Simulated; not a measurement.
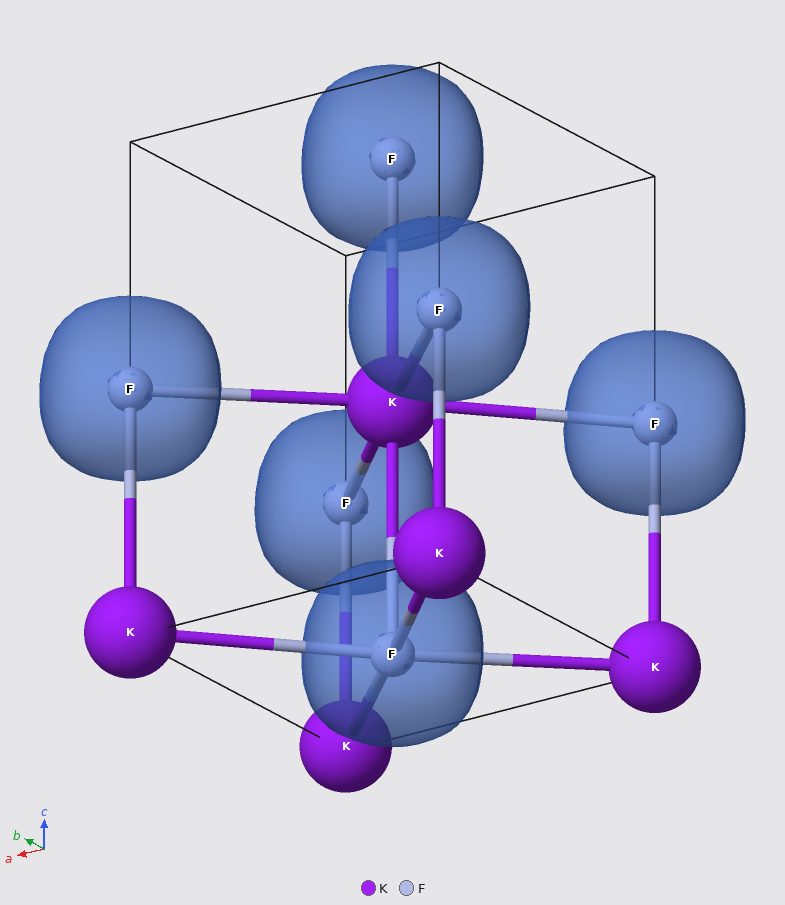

Figure 1: KF. Isosurface of the electron localisation function at 0.6 (blue), seen at an oblique angle. Core shells and regions of very low density are left out. Sticks mark near contacts.

Space group I4mm; changed on purpose from its base cell (all K atoms moved +0.050 Å, as atom 1 along Cartesian [1 0 0]).

These are results of an electronic-structure code, DFT PBE, scalar-relativistic, plane waves, PAW, not measurements.

Question: Identify the bonds, lone pairs and shells in this picture.

Answer: The ELF exceeds this value in two regions wrapped around F (the valence shell of each), counted in one cell of 4 atoms. Regions shared between cells count once. Profiles from the grid: K–F (2.62 Å): the ELF is about 0.05 at the midpoint: an ionic contact with no shared pair. K–F (2.67 Å): the ELF is about 0.05 at the midpoint: a largely ionic contact.

Cost: the PBE single point behind this (2 atoms in its input) took 3 s on one thread of Arm Neoverse V2, with a peak memory of 0.3 GiB. The host was shared with other jobs. The program was a development build.
